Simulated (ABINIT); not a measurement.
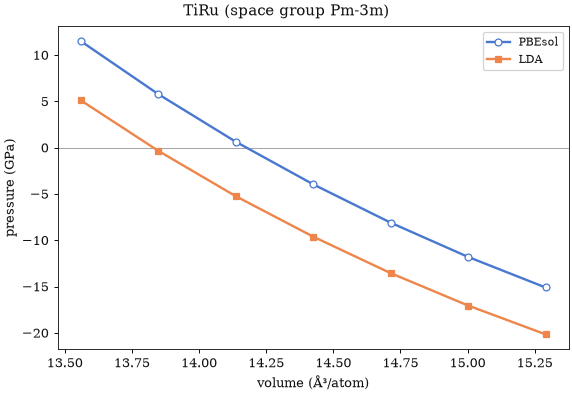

Method: plane-wave DFT, no spin polarisation; energies at scaled volumes of the given cell, shape and fractions fixed, counted from the fit's minimum, third-order Birch-Murnaghan fit (ABINIT 10.8.3). All runs: no spin polarisation.

- k mesh: 9×9×9
- occupations: Fermi–Dirac
- smearing width: 0.05 eV
- wave cutoff: 408.2 eV

Figure. Pressure against volume, with one curve for each functional, for TiRu (space group Pm-3m).

Settings that differ: PBEsol: potentials JTH-PAW-PBE-v2.0; LDA: potentials JTH-PAW-LDA-v2.0.

The fitted equilibrium volumes, smallest first, are LDA 13.832, PBEsol 14.179 Å³/atom. The fitted bulk moduli, smallest first, are PBEsol 235.3, LDA 249.8 GPa. For PBEsol, the pressure falls from 11.50 GPa at volume 13.56 Å³/atom to −15.10 GPa at 15.29 Å³/atom, and changes sign near 14.18 Å³/atom. For LDA, the pressure falls from 5.11 GPa at volume 13.56 Å³/atom to −20.16 GPa at 15.29 Å³/atom, and changes sign near 13.83 Å³/atom.

Keep in mind: pressures at fixed basis lie under the slope of the energies.

Wall times with 2 atoms in the input: LDA equation of state, 66 s; PBEsol equation of state, 1.7 min. They ran on one thread of Arm Neoverse V2. Launch command: `abinit run.abi > log 2>&1`. This isn't a like-for-like benchmark. The hosts were shared, so the times are rough.
